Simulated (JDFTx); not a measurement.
# HfS2: 7 runs along one coordinate

System: HfS2 (3 atoms in the cell).
Method: Kohn-Sham DFT of a periodic cell, PBE, PseudoDojo-SR-PBE-0.5-standard, no spin polarisation (JDFTx 1.7.0 (patched build)).

The 7 runs differ only in the geometry, by an even scaling of the cell at fixed fractional positions. The structure derives from a Materials Project entry.

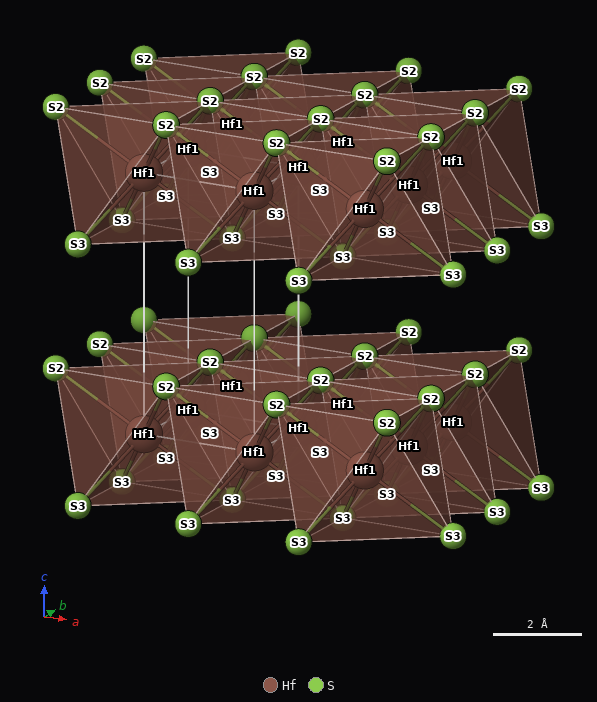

Figure 1. The structure of run 4 (polyhedral view of the cell of the calculation, repeated 2 × 2 × 1, seen slightly off an axis; polyhedra are completed across the faces of the cell; atoms are numbered from 1 in the order of the input).

## Input of run 4
```
lattice \
    6.8779684858    -3.4389842429     0.0000000000 \
    0.0000000000     5.9564954351     0.0000000000 \
    0.0000000000     0.0000000000    11.4433545989
coords-type Lattice
ion Hf     0.0000000000     0.0000000000     0.0000000000 1
ion S      0.3333333333     0.6666666667     0.2360479500 1
ion S      0.6666666667     0.3333333333     0.7639520500 1

ion-species pseudo/Hf.upf
ion-species pseudo/S.upf
elec-cutoff 29 232
elec-ex-corr gga-PBE
kpoint-folding 8 8 5
elec-smearing Fermi 0.0018374661
elec-n-bands 18
electronic-SCF nIterations 100 energyDiffThreshold 1e-09
electronic-minimize nIterations 30 energyDiffThreshold 1e-7
forces-output-coords Cartesian

dump-name run.$VAR
dump End Ecomponents EigStats BandEigs Kpoints Forces Stress
```

Command:
```bash
jdftx -c 1 -i HfS2.in -o HfS2.out
```

Run 6 differs from it as follows:
```diff
-    6.8779684858    -3.4389842429     0.0000000000 \
-    0.0000000000     5.9564954351     0.0000000000 \
-    0.0000000000     0.0000000000    11.4433545989
+    6.9684784506    -3.4842392254     0.0000000000 \
+    0.0000000000     6.0348793639     0.0000000000 \
+    0.0000000000     0.0000000000    11.5939423231
```

## Results, with one run withheld

| run | volume per atom (Å³) | free energy per atom, from the lowest run given (meV) | pressure (GPa) | gap on the mesh (eV) |
| --- | --- | --- | --- | --- |
| 1 | 21.768 | 45.59 | 8.60 | 1.16 |
| 2 | 22.231 | 24.43 | 6.07 | 1.18 |
| 3 | 22.694 | 10.20 | 3.79 | 1.21 |
| 4 | 23.157 | 2.26 | 1.73 | 1.23 |
| 5 | 23.620 | 0.00 | −0.15 | 1.25 |
| 6 | 24.084 | ? | ? | ? |
| 7 | 24.547 | 10.45 | −3.37 | 1.28 |

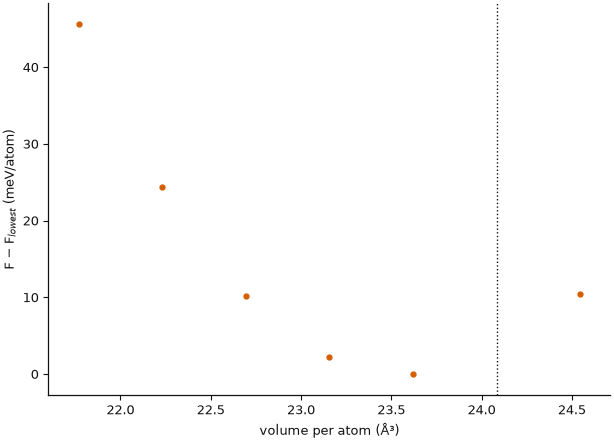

Figure 2. Free energy per atom of the runs given; the dotted line marks run 6.

Fit the runs given and predict run 6.

A cubic polynomial in V^(−2/3) (the Birch–Murnaghan form), fitted to the 6 runs given, misses them by under 0.01 meV per atom. With x = V^(−2/3) − 0.12374 Å⁻², it reads F = 4.6903 + 4389.9 x + 1.024e+06 x² + 1.8879e+05 x³ (meV per atom). At run 6 it gives 2.89 meV per atom, and the run itself gives 2.89. The slope of the fit gives a pressure −dF/dV of −1.83 GPa there, and the run prints −1.84 GPa. The fit has its minimum at 23.584 Å³ per atom, where V d²F/dV² gives 91.3 GPa. Cell shape and fractional positions are held, so this is the stiffness under even scaling; the relaxed bulk modulus wasn't computed and can be far lower in a crystal of layers, chains or molecules like this one. The gap on the mesh goes, without turning, from 1.16 eV in run 1 to 1.28 eV in run 7; run 6 has 1.26 eV. These are gaps of this functional on this mesh, which can miss the band edges; they aren't the measured gap.

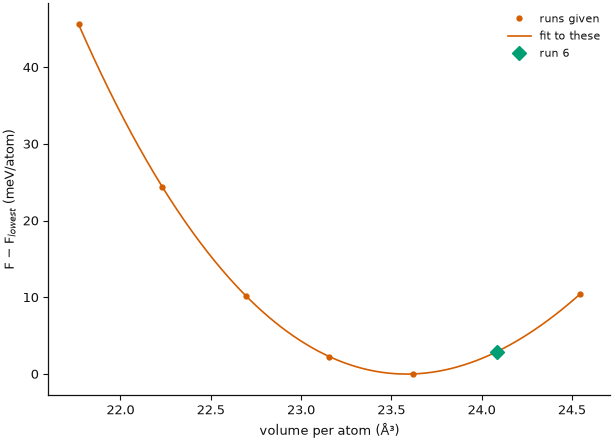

Figure 3. The fit and the withheld run.

## Some lines of the output (run 6)
```
[...]
unit cell volume = 487.571
     Etot =      -70.7758131078981876
        F =      -70.7758131179953978
	HOMO-LUMO gap: +0.046400
	Optical gap  : +0.071766 at state 9 ( [ +0.000000 +0.250000 +0.200000 ] spin 0 )
```

Notes: Spin–orbit coupling is left out, which matters for Hf.

Timing: 7 timed runs behind this (PBE equation of state; inputs of 3 atoms) took 2.4 to 2.9 min of wall time each (median 2.6 min), on one thread of Arm Neoverse V1. The hosts were shared, so the times are rough.
